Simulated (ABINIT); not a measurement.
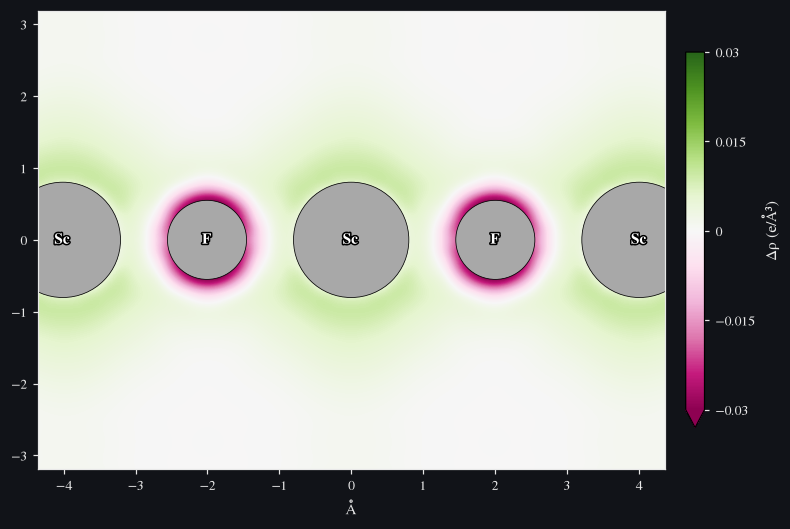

ScF3. Difference of the valence pseudo-densities of two functionals at the same geometry, on the (011) plane of the calculation cell: one of BP86 and OLYP less the other.

Both computed with ABINIT (plane waves, PAW), on the same k-point mesh. Grey discs cover the atomic cores.

> Which was subtracted from which, and what does the map show?

It is BP86 less OLYP. Against OLYP, BP86 gives more density around Sc (+0.006 e/Å³ on average at 1.2 Å from the nucleus) and less density around F (−0.013 e/Å³ on average at 0.7 Å from the nucleus).

Time and hardware: of two timed runs behind this (inputs of 4 atoms), the shorter needed 92 s of wall time and the longer 1.8 min, on one thread of Arm Neoverse V2. The hosts were shared with other jobs.
